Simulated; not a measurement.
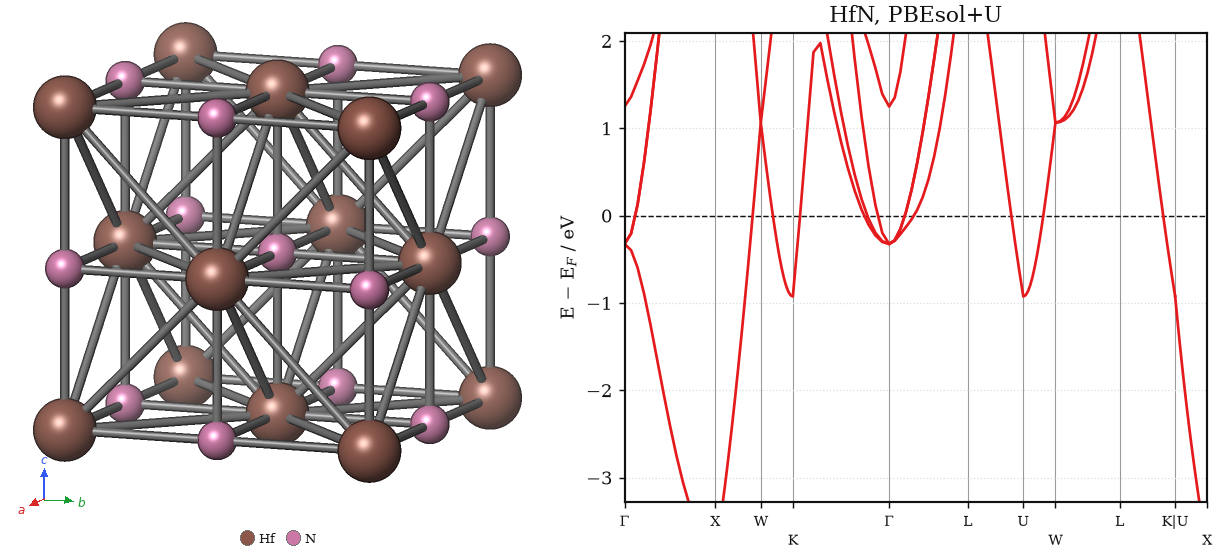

Band structure, beside the structure. Energies are counted from the Fermi level.

System: rocksalt HfN, space group Fm-3m (No. 225), 2 atoms in the primitive cell.

```cif
data_structure
_symmetry_space_group_name_H-M 'P 1'
_symmetry_Int_Tables_number 1
_cell_length_a 3.1905
_cell_length_b 3.1905
_cell_length_c 3.1905
_cell_angle_alpha 60.000
_cell_angle_beta 60.000
_cell_angle_gamma 60.000
_cell_volume 22.96
loop_
_atom_site_label
_atom_site_type_symbol
_atom_site_fract_x
_atom_site_fract_y
_atom_site_fract_z
_atom_site_occupancy
Hf1 Hf 0.00000 0.00000 0.00000 1
N1 N 0.50000 0.50000 0.50000 1
```

Computed with an electronic-structure code: PBEsol, Hf d U = 4 eV, built-in PAW, no spin polarisation, no spin-orbit coupling, 10×10×10 k mesh, 420 eV cutoff, Fermi-Dirac smearing of 0.05 eV.

**Is there a gap at the Fermi level?**

A metal: 3 bands cross the Fermi level along this path.

**On which lines of the path do bands cross the Fermi level?**

Bands cross the Fermi level on Γ–X, X–W, W–K, K–Γ, Γ–L, L–U, U–W and L–K, and not on W–L and U–X.

Spin-orbit coupling is left out, which matters for Hf. The PAW data sets were made with another functional. The cell is at 4 GPa in this functional.

The PBEsol+U band structure behind this (2 atoms in its input) took 3.2 s of wall time on 2 threads of Intel Xeon Platinum 8488C (Sapphire Rapids), with a peak memory of 0.41 GiB. The command was `dft run input.yaml --threads 2 --pin off --max-ram 5632MiB --backend cpu --events-out ev --progress --plain --runs-dir out`. The host was shared, and the program was a development build.
